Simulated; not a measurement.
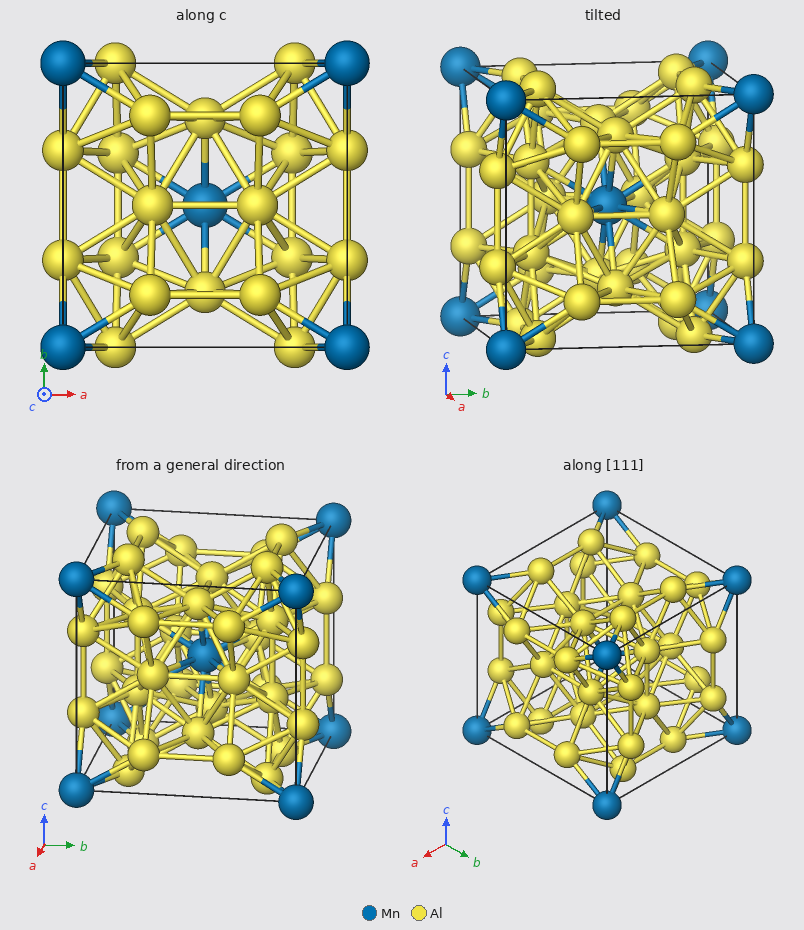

Ball-and-stick drawing of the structure, looking along the c axis, slightly off an axis, from a general direction and along [111]. Thin lines show the conventional unit cell, with boundary atoms drawn in all their periodic places.

**What ratio of elements does the structure have?**

MnAl12. The cell holds 2 Mn, 24 Al, counting shared atoms by their share.

**What is Mn bonded to?**

Twelve Al.

**What is the topology of the bonding, in broad terms?**

The bonds build a three-dimensional framework.

It goes back to a structure listed in the Materials Project. The cell was then strained or its atoms displaced on purpose. The atoms were relaxed in a fixed cell with DFT PBEsol, scalar-relativistic, plane waves, PAW.

At this level of theory the run's own cell isn't at rest (compressed, at 7 GPa), so its distances can differ from those at equilibrium, the more so the softer the solid.

The PBEsol relaxation behind this (13 atoms in its input) needed 12 s of wall time on 4 threads of virtual AMD Turin (Zen 5), with a peak memory of 0.72 GiB. The host was shared with other jobs. The program was a development build.
